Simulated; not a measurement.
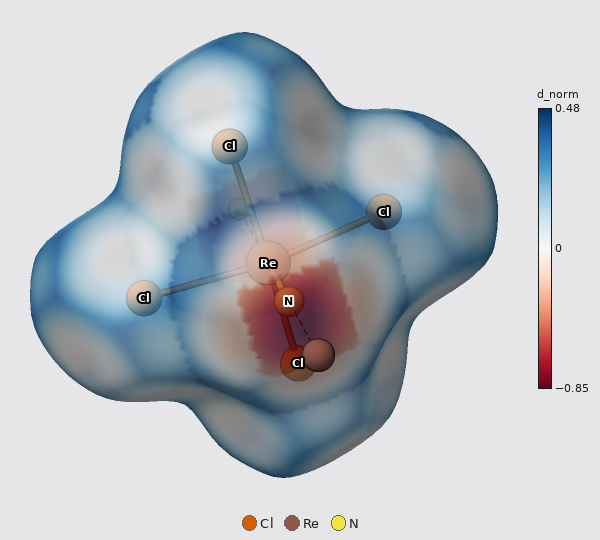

Hirshfeld surface computed for the ReNCl4 molecule in ReNCl4 in space group I4, coloured by d_norm. Dashed lines lead to the closest neighbours outside.

The surface is where the fragment's share of the procrystal density (the sum of the densities of spherically averaged neutral Hartree-Fock atoms) equals one half. d_i and d_e are the distances from the surface to the nearest nucleus inside and outside; d_norm adds both, each measured against its van der Waals radius (Alvarez: Cl 1.82 Å, Re 2.49 Å, N 1.66 Å), so red marks contacts shorter than the sum of radii, white equal and blue longer. From Rb on the atoms have core potentials, so only their outer electrons count.

Source of the atomic positions: the input geometry of an electronic-structure calculation (not necessarily at equilibrium).

Space group I4 (No. 79). a = 8.217 Å, b = 8.217 Å, c = 4.003 Å, α = 90.00°, β = 90.00°, γ = 90.00°
| atom | site | symmetry | x | y | z |
| --- | --- | --- | --- | --- | --- |
| Re | 2a | 4.. | 0.0000 | 0.0000 | 0.9849 |
| N | 2a | 4.. | 0.0000 | 0.0000 | 0.5689 |
| Cl | 8c | 1 | 0.4244 | 0.2352 | 0.5728 |

**Which contact with the surroundings is the closest relative to the atoms' sizes?**

Re···N at 2.34 Å, 56 % of the sum of the van der Waals radii.

**How is the surface shared among contacts (both directions of a pair summed)?**

Cl···Cl 74 %, Cl···N 21 %, N···Re 4.8 %.

**Give the size and shape of the surface.**

It encloses about 130 Å³, has an area of about 148 Å² and a globularity of 0.84 (1 for a sphere).

Time and hardware: the r2SCAN single point behind this (6 atoms in its input) needed 14 s of wall time on 4 threads of Arm Neoverse N1, with a peak memory of 0.83 GiB. The command was `dft run input.yaml --threads 4 --pin off --max-ram 4608MiB --backend cpu --events-out ev --progress --plain --runs-dir out`. The host was shared, so the time is rough. The program was a development build.
